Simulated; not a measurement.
## Run report: TaN, single-point calculation (part 2 of 2)

The same run, continued: TaN (Fm-3m, 2 atoms in the cell); DFT PBEsol+U, scalar-relativistic, plane waves, PAW, Ueff = 7 eV on Ta atom 1 d, spin-polarised; cutoff 420 eV, 7×7×7 k-mesh, Gaussian smearing of 0.05 eV, collinear spins. The structure derives from an entry of the Crystallography Open Database. It belongs to a series of runs on one base structure; here: random orbitals: harmonics, high filling.

Geometry of the input (Å; fractional positions):
```
0.0000  2.1790  2.1790
2.1790  0.0000  2.1790
2.1790  2.1790  0.0000
Ta 0.5000  0.5000  0.5000
N  0.0000  0.0000  0.0000
```

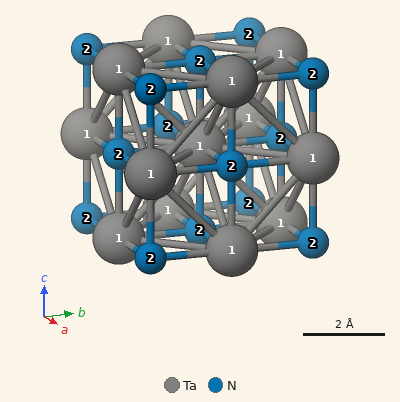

Figure 1. The structure as given in the input (ball-and-stick view of the cell 4 times as large as that of the calculation, set on its symmetry axes, seen slightly off an axis; atoms are numbered from 1 in the order of the input). An atom can appear more than once, as a periodic image.

**Log, continued**
```
SCF iter   1: F=—  HF=-10183.527281 eV  |F-HF|=—  |Δ(HF+E_count)|=         —  Δρ=8.69e-2 (↑8.54e-2 ↓8.69e-2)  dr2=4.16e-1  dr2_m=1.28e0  M=0.014 μB ∫|m|=0.675 μB  β_m=0.30  ethr=2.31e-3  ⟨swp⟩=1.0  Hψ=3664  notcnv=0
preconditioner: auto → none  [insulator: Δε(μ)=0.113 eV  Ē_g=12.710 eV  σ=0.050 eV  W_gap=0.77  n_scr=8 (ndim 8)  ℏωp=25.8 eV  f_vac=0.000  D(μ)=0.32/eV (n_scr^D=0)  ε∞_Penn≈5.1]
SCF iter   2: F=—  HF=-10183.734908 eV  |F-HF|=—  |Δ(HF+E_count)|=   2.08e-1  Δρ=6.18e-2 (↑5.98e-2 ↓6.18e-2)  dr2=1.11e-1  dr2_m=6.43e-1  M=0.002 μB ∫|m|=0.677 μB  β_m=0.30  ethr=2.31e-3  ⟨swp⟩=2.2  Hψ=801  notcnv=0
SCF iter   3: F=—  HF=-10183.879703 eV  |F-HF|=—  |Δ(HF+E_count)|=   1.45e-1  Δρ=4.62e-2 (↑4.54e-2 ↓4.62e-2)  dr2=2.69e-2  dr2_m=3.84e-1  M=-0.151 μB ∫|m|=0.704 μB  β_m=0.30  ethr=6.16e-4  ⟨swp⟩=1.9  Hψ=926  notcnv=0  defer=13
SCF iter   4: F=—  HF=-10183.978157 eV  |F-HF|=—  |Δ(HF+E_count)|=   9.85e-2  Δρ=3.37e-2 (↑3.37e-2 ↓3.35e-2)  dr2=6.74e-4  dr2_m=2.14e-1  M=-0.222 μB ∫|m|=0.729 μB  β_m=0.30  ethr=1.50e-4  ⟨swp⟩=2.8  Hψ=937  notcnv=0  defer=13
SCF iter   5: F=—  HF=-10184.031722 eV  |F-HF|=—  |Δ(HF+E_count)|=   5.36e-2  Δρ=2.39e-2 (↑2.38e-2 ↓2.39e-2)  dr2=7.63e-5  dr2_m=1.08e-1  M=-0.230 μB ∫|m|=0.731 μB  β_m=0.30  ethr=3.74e-6  ⟨swp⟩=2.0  Hψ=934  notcnv=0  defer=13
SCF iter   6: F=—  HF=-10184.059233 eV  |F-HF|=—  |Δ(HF+E_count)|=   2.75e-2  Δρ=1.75e-2 (↑1.73e-2 ↓1.75e-2)  dr2=3.64e-5  dr2_m=5.72e-2  M=-0.252 μB ∫|m|=0.740 μB  β_m=0.30  ethr=4.24e-7  ⟨swp⟩=2.0  Hψ=933  notcnv=0  defer=13
SCF iter   7: F=—  HF=-10184.074816 eV  |F-HF|=—  |Δ(HF+E_count)|=   1.56e-2  Δρ=1.33e-2 (↑1.30e-2 ↓1.33e-2)  dr2=5.03e-5  dr2_m=3.30e-2  M=-0.287 μB ∫|m|=0.755 μB  β_m=0.30  ethr=2.02e-7  ⟨swp⟩=2.1  Hψ=936  notcnv=0  defer=13
Mixer restart at iter 7: flushing history
spin-set hold released at iteration 7 (site moments contracting): the magnetisation degrees of freedom join the quasi-Newton model from the next iteration; the mixer history was flushed
SCF iter   8: F=—  HF=-10184.084260 eV  |F-HF|=—  |Δ(HF+E_count)|=   9.44e-3  Δρ=9.97e-3 (↑9.71e-3 ↓9.97e-3)  dr2=4.33e-5  dr2_m=1.83e-2  M=-0.307 μB ∫|m|=0.765 μB  β_m=0.65  ethr=2.02e-7  ⟨swp⟩=2.0  Hψ=924  notcnv=0  defer=13
SCF iter   9: F=—  HF=-10184.095932 eV  |F-HF|=—  |Δ(HF+E_count)|=   1.17e-2  Δρ=1.29e-3 (↑1.19e-3 ↓1.29e-3)  dr2=1.20e-5  dr2_m=2.86e-4  M=-0.324 μB ∫|m|=0.773 μB  β_m=0.67  ethr=2.02e-7  ⟨swp⟩=3.5  Hψ=1302  notcnv=0  defer=13
SCF iter  10: F=—  HF=-10184.096064 eV  |F-HF|=—  |Δ(HF+E_count)|=   1.31e-4  Δρ=4.00e-4 (↑4.00e-4 ↓2.16e-4)  dr2=1.03e-5  dr2_m=1.74e-5  M=-0.322 μB ∫|m|=0.772 μB  β_m=0.84  ethr=6.65e-8  ⟨swp⟩=2.2  Hψ=957  notcnv=0  defer=13
SCF iter  11: F=—  HF=-10184.096085 eV  |F-HF|=—  |Δ(HF+E_count)|=   2.12e-5  Δρ=3.36e-4 (↑1.42e-4 ↓3.36e-4)  dr2=4.90e-5  dr2_m=2.03e-6  M=-0.322 μB ∫|m|=0.771 μB  β_m=0.65  ethr=5.73e-8  ⟨swp⟩=2.8  Hψ=942  notcnv=0  defer=13
SCF iter  12: F=—  HF=-10184.096073 eV  |F-HF|=—  |Δ(HF+E_count)|=   1.15e-5  Δρ=2.53e-5 (↑2.53e-5 ↓1.73e-5)  dr2=1.48e-8  dr2_m=7.76e-8  M=-0.322 μB ∫|m|=0.771 μB  β_m=0.65  ethr=5.73e-8  ⟨swp⟩=2.0  Hψ=760  notcnv=0  defer=13
Mixer restart at iter 12: flushing history
SCF iter  13: F=—  HF=-10184.096531 eV  |F-HF|=—  |Δ(HF+E_count)|=         —  Δρ=3.79e-5 (↑3.79e-5 ↓1.50e-5)  dr2=3.34e-7  dr2_m=6.84e-8  M=-0.322 μB ∫|m|=0.771 μB  β_m=0.65  ethr=8.25e-11  ⟨swp⟩=3.0  Hψ=1047  notcnv=0  defer=13
SCF iter  14: F=—  HF=-10185.845338 eV  |F-HF|=—  |Δ(HF+E_count)|=    1.75e0  Δρ=1.94e-2 (↑1.94e-2 ↓3.98e-3)  dr2=4.79e-2  dr2_m=1.45e-2  M=-0.390 μB ∫|m|=0.610 μB  β_m=0.03  ethr=8.25e-11  ⟨swp⟩=6.7  Hψ=2242  notcnv=0  defer=13
SCF iter  15: F=—  HF=-10185.918731 eV  |F-HF|=—  |Δ(HF+E_count)|=   7.34e-2  Δρ=2.01e-2 (↑2.01e-2 ↓4.06e-3)  dr2=4.79e-2  dr2_m=1.63e-2  M=-0.409 μB ∫|m|=0.602 μB  β_m=0.03  ethr=8.25e-11  ⟨swp⟩=4.5  Hψ=1933  notcnv=0  defer=14
SCF iter  16: F=—  HF=-10185.956890 eV  |F-HF|=—  |Δ(HF+E_count)|=   3.82e-2  Δρ=2.11e-2 (↑2.11e-2 ↓4.84e-3)  dr2=5.88e-2  dr2_m=1.75e-2  M=-0.422 μB ∫|m|=0.605 μB  β_m=0.24  ethr=8.25e-11  ⟨swp⟩=5.9  Hψ=1818  notcnv=0  defer=14
SCF iter  17: F=—  HF=-10186.144492 eV  |F-HF|=—  |Δ(HF+E_count)|=   1.88e-1  Δρ=2.41e-2 (↑2.41e-2 ↓5.32e-3)  dr2=5.32e-2  dr2_m=2.74e-2  M=-0.354 μB ∫|m|=0.539 μB  β_m=0.47  ethr=8.25e-11  ⟨swp⟩=5.6  Hψ=1990  notcnv=0  defer=14
SCF iter  18: F=—  HF=-10186.459064 eV  |F-HF|=—  |Δ(HF+E_count)|=   3.15e-1  Δρ=2.88e-2 (↑2.88e-2 ↓7.92e-3)  dr2=9.66e-2  dr2_m=3.85e-2  M=-0.267 μB ∫|m|=0.425 μB  β_m=0.96  ethr=8.25e-11  ⟨swp⟩=6.4  Hψ=2334  notcnv=0  defer=20
SCF iter  19: F=—  HF=-10187.068385 eV  |F-HF|=—  |Δ(HF+E_count)|=   6.09e-1  Δρ=1.62e-2 (↑1.62e-2 ↓7.62e-3)  dr2=1.20e-2  dr2_m=2.19e-2  M=-0.221 μB ∫|m|=0.271 μB  β_m=0.99  ethr=8.25e-11  ⟨swp⟩=6.5  Hψ=2625  notcnv=0  defer=28
SCF iter  20: F=—  HF=-10187.228515 eV  |F-HF|=—  |Δ(HF+E_count)|=   1.60e-1  Δρ=8.59e-3 (↑8.59e-3 ↓6.89e-3)  dr2=2.25e-2  dr2_m=7.10e-3  M=-0.152 μB ∫|m|=0.152 μB  β_m=0.76  ethr=8.25e-11  ⟨swp⟩=6.3  Hψ=2693  notcnv=0  defer=34
SCF iter  21: F=—  HF=-10187.228306 eV  |F-HF|=—  |Δ(HF+E_count)|=   2.08e-4  Δρ=3.42e-3 (↑3.42e-3 ↓1.82e-3)  dr2=2.07e-3  dr2_m=9.19e-4  M=-0.152 μB ∫|m|=0.153 μB  β_m=0.78  ethr=8.25e-11  ⟨swp⟩=6.5  Hψ=2522  notcnv=0  defer=32
SCF iter  22: F=—  HF=-10187.228544 eV  |F-HF|=—  |Δ(HF+E_count)|=   2.38e-4  Δρ=1.20e-3 (↑7.99e-4 ↓1.20e-3)  dr2=8.06e-5  dr2_m=1.79e-4  M=-0.152 μB ∫|m|=0.153 μB  β_m=0.89  ethr=8.25e-11  ⟨swp⟩=5.8  Hψ=1824  notcnv=0  defer=32
SCF iter  23: F=—  HF=-10187.228714 eV  |F-HF|=—  |Δ(HF+E_count)|=   1.70e-4  Δρ=2.62e-4 (↑2.62e-4 ↓1.83e-4)  dr2=2.26e-5  dr2_m=3.22e-6  M=-0.151 μB ∫|m|=0.152 μB  β_m=0.77  ethr=8.25e-11  ⟨swp⟩=4.6  Hψ=1517  notcnv=0  defer=32
SCF iter  24: F=—  HF=-10187.228709 eV  |F-HF|=—  |Δ(HF+E_count)|=   5.02e-6  Δρ=9.37e-5 (↑9.37e-5 ↓6.80e-5)  dr2=1.12e-6  dr2_m=1.01e-6  M=-0.151 μB ∫|m|=0.152 μB  β_m=0.89  ethr=8.25e-11  ⟨swp⟩=4.0  Hψ=1367  notcnv=0  defer=32
iter 25 did not close the SCF: its close was put off for a magnetic moment that had not settled (scf_convergence_deferred on its scf_iter line)
SCF iter  25: F=-10187.228710 eV  HF=-10187.228710 eV  |F-HF|=3.76e-9  |Δ(HF+E_count)|=   7.03e-7  Δρ=8.14e-6 (↑8.14e-6 ↓4.11e-6)  dr2=9.57e-9  dr2_m=5.80e-9  M=-0.151 μB ∫|m|=0.152 μB  β_m=0.94  ethr=8.25e-11  ⟨swp⟩=8.4  Hψ=3582  notcnv=0
iter 26 did not close the SCF: its close was put off for a magnetic moment that had not settled (scf_convergence_deferred on its scf_iter line)
SCF iter  26: F=-10187.228710 eV  HF=-10187.228710 eV  |F-HF|=3.89e-10  |Δ(HF+E_count)|=   1.18e-8  Δρ=1.23e-6 (↑1.23e-6 ↓5.57e-7)  dr2=1.98e-10  dr2_m=1.17e-10  M=-0.151 μB ∫|m|=0.152 μB  β_m=0.90  ethr=5.32e-11  ⟨swp⟩=5.0  Hψ=2771  notcnv=0
SCF iter  27: F=-10187.228710 eV  HF=-10187.228710 eV  |F-HF|=7.28e-12  |Δ(HF+E_count)|=  6.37e-10  Δρ=1.38e-7 (↑1.38e-7 ↓9.45e-8)  dr2=1.87e-12  dr2_m=2.27e-12  M=-0.151 μB ∫|m|=0.152 μB  ethr=1.10e-12  ⟨swp⟩=4.0  Hψ=2432  notcnv=0
WARN: hamiltonian.hubbard: on 1 of 2 specified blocks the occupation matrix of this SCF's result fails the test of the specified filling. At site 0 ↑ (sites count from 0 in the list of atoms of the cell that this SCF solves) the least filled combination of the orbitals specified full has occupation 0.295, and the fullest combination of the orbitals specified empty has occupation 0.420; the filling counts as kept where the first is at least 0.75 and exceeds the second by more than 0.25. The state of this SCF's result may not hold the specified filling, though these bounds can also misjudge a state that does. This warning does not say which state is lower in energy, or whether the specified filling is a self-consistent state at all; see hamiltonian.hubbard.sites[].starting_ns, Limitations, and scf.initial_density.shell_occupations in the input reference
SCF 1 converged in 27 iterations: F = -10187.228710 eV  dr2 = 1.87e-12
  greatest PAW one-centre occupation: 1.000 electrons in one spin orbital (limit 2), on the Ta atom at site 0 (counted from 0), in its partial waves of l = 0
SCF converged after 27 iterations
Magnetization: -0.1513 μB (8.9243 up, 9.0757 down)
Absolute magnetization: 0.1520 μB (∫|ρ↑−ρ↓|, with the PAW one-centre terms)
Spin contamination: 0.0003 ħ² per cell (⟨S²⟩ above its minimum at these occupations)
Per-site moments (μB) at R_I (Å): [(-0.0675182515540599, 0.898838040375), (-0.01314128871293894, 0.898838040375)]
Free energy (F): -10187.228710 eV
Harris-Foulkes:  -10187.228710 eV  (|F-HF|=7.28e-12)
Internal energy: -10187.227704 eV  (E = F + TS)
E sigma→0 (E₀):  -10187.228207 eV
Entropy (-TS):   -0.001006 eV (-0.503 meV/atom)
Fermi energy:    21.852243 eV
--- Per-component energies (eV) ---
  E_band       = -36.735214
  E_kinetic    = 502.639920
  E_local      = -566.160150  (includes V_loc(G=0)·N_el)
  E_nonlocal   = 63.206994
  E_hartree    = 191.060767
  E_xc         = -278.757255
  E_vxc        = -282.810072  (∫ρ·V_xc dr)
  E_hubbard    = -0.196095  (on-site DFT+U / exact-exchange correction)
  E_vhub       = -0.392190  (the Hubbard potential's part of the band-sum identity)
  E_paw        = -8395.744340  (= ΣΔE_a)
  E_vpaw       = -135.341469  (= ΣTr[D̂ρ^β])
  E_aug_tail   = 0.000235  (compensation charges beyond the density's cutoff)
  E_ewald      = -1703.519524
  E_core_change = 0.241745  (= ΣΔE_core)
  E_smearing   = -0.001006  (= −TS)
  E_closure    = 0.000000  (closes the sum)
  Σ components = -10187.228710   (vs F -10187.228710, Δ=0.00e0)
DFT+U double counting: amf (around mean field; hamiltonian.hubbard.double_counting)
--- Specified on-site occupations, and those of the state reported ---
  electrons in the specified blocks: 2.1000 specified, 3.8335 found
  site 0 (l=d) ↑: largest change of an orbital's occupation 0.6752; electrons 2.0000 specified, 1.8488 found; spectral distance 0.9573
  site 0 (l=d) ↓: largest change of an orbital's occupation 0.4474; electrons 0.1000 specified, 1.9847 found; spectral distance 0.8647
--- Forces (eV/Å), atoms counted from 1 ---
  atom   1  Ta     0.00000000    -0.00000000    -0.00000000
  atom   2  N     -0.00000000     0.00000000     0.00000000
  max |Σ_I F_I| component: 2.08e-29 eV/Å
--- Stress (GPa, compression-positive) ---
        5.814334      -0.000000      -0.000000
        0.000000       5.814334       0.000000
        0.000000      -0.000000       5.814334
  P = ⅓ Tr σ = 5.8143 GPa (58.143 kbar)
--- Band table (eV; the first three rows and the last of 40) ---
  k-point 0 ↑: bands = ["-47.2070", "-13.4340", "-13.4340", "-13.4340", "3.2070", "18.3488", "18.3488", "18.3488", "19.6718", "19.6718", "19.6718", "22.7508", "22.7508", "23.9951"]
  k-point 1 ↑: bands = ["-47.1953", "-13.6269", "-13.4512", "-13.4512", "3.7106", "16.3372", "17.0941", "17.0941", "20.4018", "20.4018", "20.4683", "24.3847", "24.3847", "25.2776"]
  k-point 2 ↑: bands = ["-47.1715", "-14.0362", "-13.4893", "-13.4893", "4.9490", "13.6769", "15.5493", "15.5493", "21.5468", "21.9500", "21.9500", "27.1896", "27.3428", "27.3428"]
  k-point 19 ↓: bands = ["-47.1715", "-14.1103", "-14.0729", "-13.7784", "5.4628", "14.1233", "15.0993", "15.4791", "20.9014", "22.4712", "25.0753", "27.0757", "27.7298", "32.2912"]
Occupation matrices written to [file]
--- Löwdin populations: 2 sites ---
  site symbol       q [e]    m [muB]
     0     Ta     12.2273    -0.1376
     1      N      5.6954    -0.0112
  spilling = 0.004296 (of n_electrons = 18.000000)
--- Occupation matrices: 1 shell (run DFT+U table (all-electron-ortho-atomic); ε = 2.11e-4) ---
  Ta0 d_5D: site group Oh (m-3m)
  Ta0 d_5D up     Tr n = 1.8488  λ = 0.295 0.295 0.420 0.420 0.420  [2× z2 0.50 (Eg 1.00) Eg(1.00) | 3× xz 0.33 (T2g 1.00) T2g(1.00)]
  Ta0 d_5D dn     Tr n = 1.9847  λ = 0.291 0.291 0.467 0.467 0.467  [2× z2 0.50 (Eg 1.00) Eg(1.00) | 3× xz 0.33 (T2g 1.00) T2g(1.00)]
  specified occupation → Ta0 d_5D up: matrix, ‖Δ‖_F = 1.1795, Tr Δ = +0.1512, displaced = 1.2748, d_λ = 0.9573; orbital distance = 1.8257
  specified occupation → Ta0 d_5D dn: matrix, ‖Δ‖_F = 0.8647, Tr Δ = -1.8847, displaced = 0.9423, d_λ = 0.8647; orbital distance = 0.0000
  Tr n, λ and their labels are of the run-group-symmetrised matrices; stabiliser: 48 of 96 elements of G0×{1,Θ} (closed), max defect 1.3e-15 at τ = 4.5e-5
```

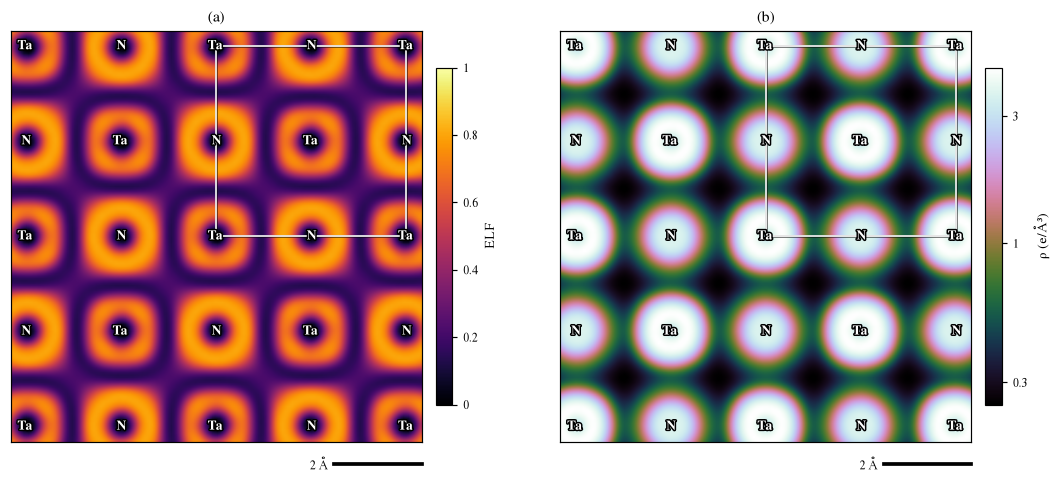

Figure 2. (a) ELF; (b) valence charge density (pseudo) on the (100) plane of the conventional cell. The section cuts through Ta and N sites. Ta–N (2.18 Å): the density is about 0.56 e/Å³ at the midpoint; the ELF is about 0.15 at the midpoint (a polar contact without a shared pair, in a metal). Ta–Ta (3.08 Å): ρ at the midpoint is about 0.25 e/Å³; the ELF is about 0.20 at the midpoint; no localised pair between them. Away from the nuclei the density in this plane falls to 0.25 e/Å³ at its lowest. The strong features right at Ta lie inside the PAW spheres (semicore, d or f shells) and say nothing about bonding. The plotted fields are those of the smooth pseudo-waves, so they aren't physical inside the PAW spheres.

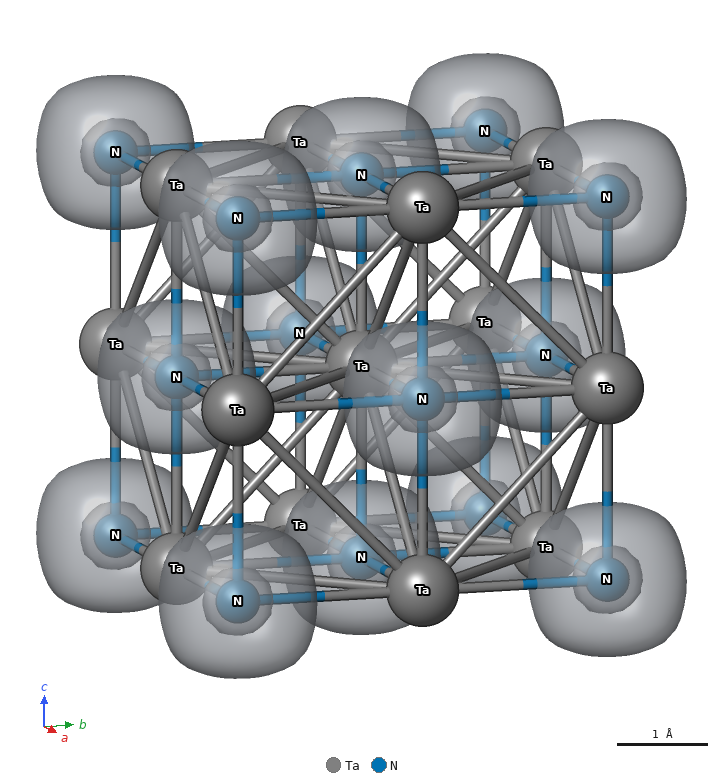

Figure 3. Isosurface of the ELF at 0.6 (grey), seen slightly off an axis. Only the valence region is drawn (cores and ρ < 0.01 e/Å³ removed). Sticks mark near contacts. The outline is the cell set on symmetry axes. Profiles from the grid: Ta–N (2.18 Å): the ELF is about 0.15 at the midpoint; a polar contact without a shared pair, in a metal. Ta–Ta (3.08 Å): the ELF is about 0.20 at the midpoint (no shared electron pair).

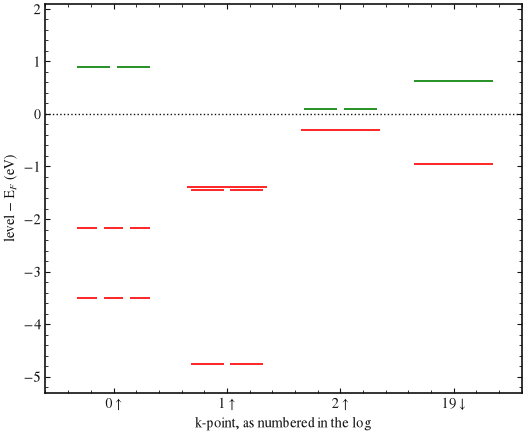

Figure 4. Kohn–Sham levels near the Fermi level (dotted) at the few k-points that the log prints; levels within 0.02 eV of each other stand side by side. The system is metallic on the full mesh.

**Results in brief**

| quantity | value |
| --- | --- |
| outcome | converged |
| space group (tolerance 0.01 Å) | Fm-3m (225) |
| electrons treated | 18 |
| free energy | −10187.2287 eV |
| Fermi energy | 21.852 eV |
| gap on the k-point mesh | none (metallic) |
| net moment of the cell | −0.15 μB |
| integrated absolute moment | 0.15 μB |
| pressure | 5.81 GPa |
| largest force (length of the vector) | under 0.001 eV/Å |
| hardware | 2 threads of Arm Neoverse V2, 24 GiB of memory available, shared host |
| wall time | 2.1 s (CPU time 3.8 s) |
| peak memory | 0.28 GiB |

**Remarks**

Warnings of the run: the typed occupations were not kept. Spin–orbit coupling is left out, which matters for Ta. The cell is under a pressure of 5.8 GPa at this level, so it is not at its volume of zero pressure.
